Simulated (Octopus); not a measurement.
System: rocksalt ZrN, space group Fm-3m, 2 atoms in the primitive cell. The cell is scaled at fixed shape and fractional positions; at the middle volume, cubic a = 4.600 Å. Method: PBE, pseudodojo_pbe (PseudoDojo 0.5, PBE), no spin polarisation, no spin-orbit coupling, 10×10×10 k mesh, Fermi-Dirac smearing of 0.05 eV (Octopus).

It is a metal. At 12.17 Å³/atom some levels near the Fermi level are X single above at +3.30 eV, Γ double above at +1.53 eV and Γ triple below at −0.43 eV (named by k point, degeneracy and side).

Q: How does each level move against the Fermi level from 11.44 Å³/atom to 12.90 Å³/atom?

A: X single above goes from +3.60 to +3.03 eV, Γ double above goes from +1.67 to +1.41 eV and Γ triple below goes from −0.46 to −0.40 eV.

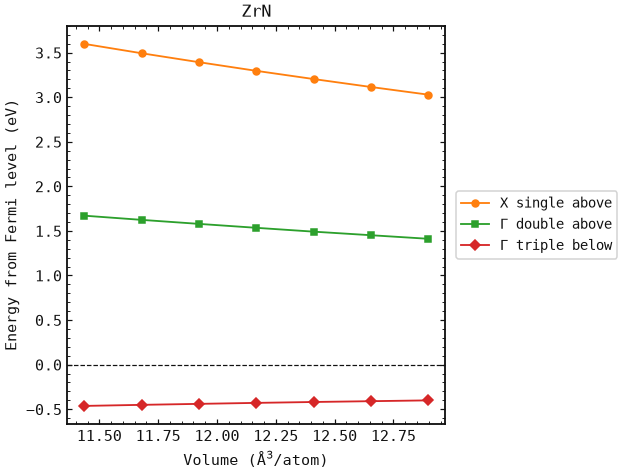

Levels at named k points against volume, from the Fermi level of each run. Each is named by its point, its degeneracy (spin aside) and its side of the Fermi level at the middle volume, where it is the nearest level on that side.

```csv
volume,X single above (eV),Γ double above (eV),Γ triple below (eV)
11.44 Å³/atom,3.60,1.67,−0.46
11.68 Å³/atom,3.49,1.62,−0.45
11.92 Å³/atom,3.39,1.58,−0.44
12.17 Å³/atom,3.30,1.53,−0.43
12.41 Å³/atom,3.20,1.49,−0.42
12.65 Å³/atom,3.12,1.45,−0.41
12.90 Å³/atom,3.03,1.41,−0.40
```

The k mesh is thin for a metal, so its Fermi level is uncertain. The Fermi level is that of this mesh and smearing.

Wall-clock times with 2 atoms in the input: PBE equation of state (6 runs), 3.7 to 4.2 min each on one thread of Arm Neoverse V2; PBE single point, 9.4 min on one thread of Arm Neoverse N1. Launch command: `OMP_NUM_THREADS=1 octopus > out.log`. Each time covers all that its run computed. The hosts were shared with other jobs, which can slow a run.
